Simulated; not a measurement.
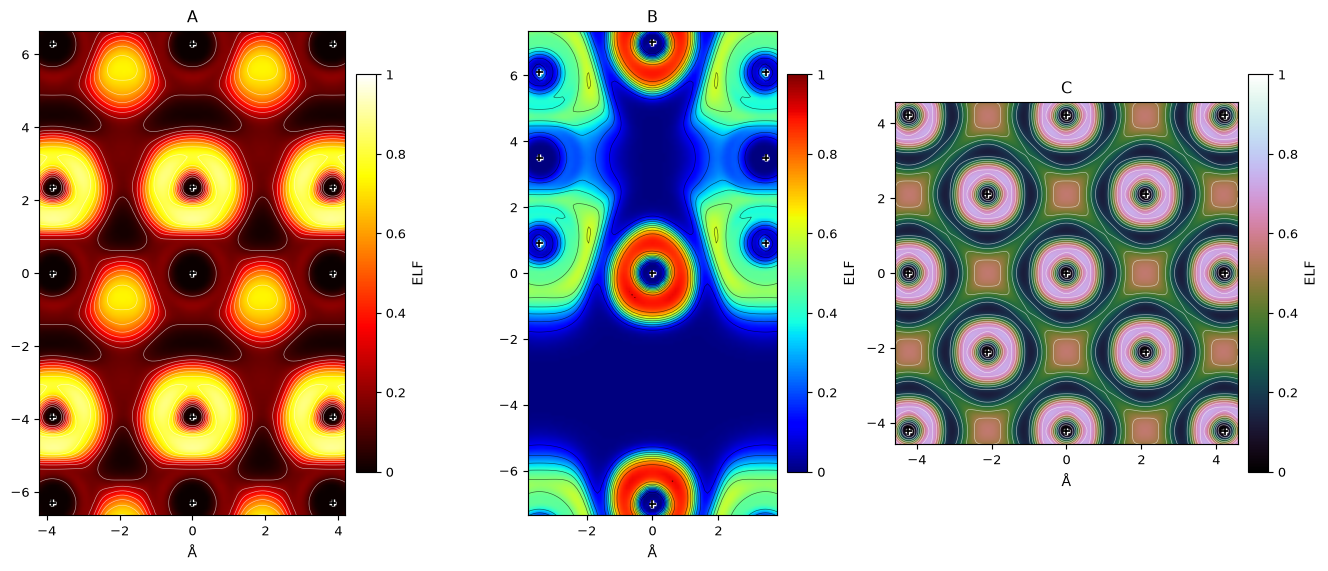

The electron localisation function of 3 systems, each on a plane through atoms (crosses mark nuclei in the plane).

Method: DFT PBE, scalar-relativistic, plane waves, PAW.

System 1: ZnS, the (010) plane of the conventional cell. Space group P6₃mc.

System 2: Ta, the (100) plane of the conventional cell. Space group Fm-3m; computed without spin polarisation.

```xyz
4
Lattice="4.2230 0.0000 0.0000 0.0000 4.2230 0.0000 0.0000 0.0000 4.2230" Properties=species:S:1:pos:R:3 pbc="T T T"
Ta    0.0000    2.1115    2.1115
Ta    2.1115    0.0000    2.1115
Ta    2.1115    2.1115    0.0000
Ta    0.0000    0.0000    0.0000
```

System 3: Ba₂ZnBi₂, the (100) plane of the conventional cell. Space group I4/mmm; started from the ThCr2Si2_139 prototype, which need not be the ambient phase.

```
Ba Zn Bi
1.0
     6.86436    0.00000    0.00000
     0.00000    6.86436    0.00000
     0.00000    0.00000   14.01140
Ba Zn Bi
4 2 4
Cartesian
  3.4322 0.0000 3.5029
  0.0000 3.4322 10.5086
  0.0000 3.4322 3.5029
  3.4322 0.0000 10.5086
  0.0000 0.0000 0.0000
  3.4322 3.4322 7.0057
  0.0000 0.0000 11.4149
  3.4322 3.4322 4.4092
  0.0000 0.0000 2.5965
  3.4322 3.4322 9.6022
```

Q: Which map belongs to which system?

A: Panel A is system 1, ZnS: the plane holds Zn and S. Zn–S (2.36 Å): the ELF peaks at about 0.90 in the valence shell of S, 0.9 Å from its nucleus, and is about 0.55 at the midpoint. Panel B is system 3, Ba₂ZnBi₂: the plane holds Ba, Zn and Bi. Zn–Bi (2.60 Å): the ELF is about 0.45 at the midpoint. Panel C is system 2, Ta: the plane holds Ta. Ta–Ta (2.99 Å): the ELF is about 0.30 at the midpoint.

Wall time of the runs: PBE single point (8 atoms), 3 min on 2 threads; PBE cell relaxation (2 runs), 11 s to 19 min each on one thread. They ran on Arm Neoverse V1. Launch command of the longest: `dft run input.yaml --threads 1 --pin off --max-ram 2560MiB --backend cpu --events-out ev --progress --plain --runs-dir out`. The times give a sense of scale, and aren't a controlled comparison. The hosts were shared, and the program was a development build.
